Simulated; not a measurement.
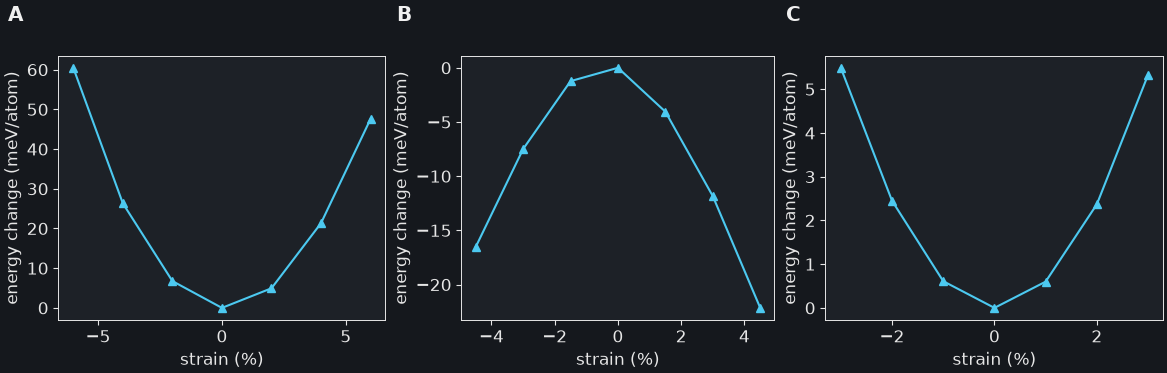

Each panel shows the energy change against strain for one of these solids: BW₂, I4/mcm (No. 140), 12.3 Å³/atom, strain kind uniaxial c; TiPd, Pm-3m (No. 221), 15.7 Å³/atom, strain kind biaxial ab; ZnPt₃, Pm-3m (No. 221), 14.8 Å³/atom, strain kind uniaxial a.

How it was computed, with an electronic-structure code: energy, stress and cell of a relaxed crystal along a series of strains, atoms and what the cell freedom names relaxed within the symmetry; stress is positive in compression; plane waves with PAW datasets, Γ-centred k mesh; energies extrapolated to zero smearing. Level: r2SCAN, no spin polarisation.

Q: Which panel belongs to which solid?

A: A is BW₂ (energy change from 0.00 meV/atom to 60.47 meV/atom); B is TiPd (energy change from −22.15 meV/atom to 0.00 meV/atom); C is ZnPt₃ (energy change from 0.00 meV/atom to 5.49 meV/atom).

For BW₂, limits of the calculation: given cell holds a small stress on this mesh.

For TiPd, limits of the calculation: given cell is unstable to this strain.

Wall time of the runs with 2 to 12 atoms in the input: r2SCAN single point (3 runs), 9.8 to 74 s each; r2SCAN cell relaxation (18 runs), 85 s to 2.7 min each. They ran on one thread of various AMD EPYC, Arm Neoverse and Intel Xeon processors. This isn't a like-for-like benchmark. The hosts were shared with other jobs. The program was a development build.
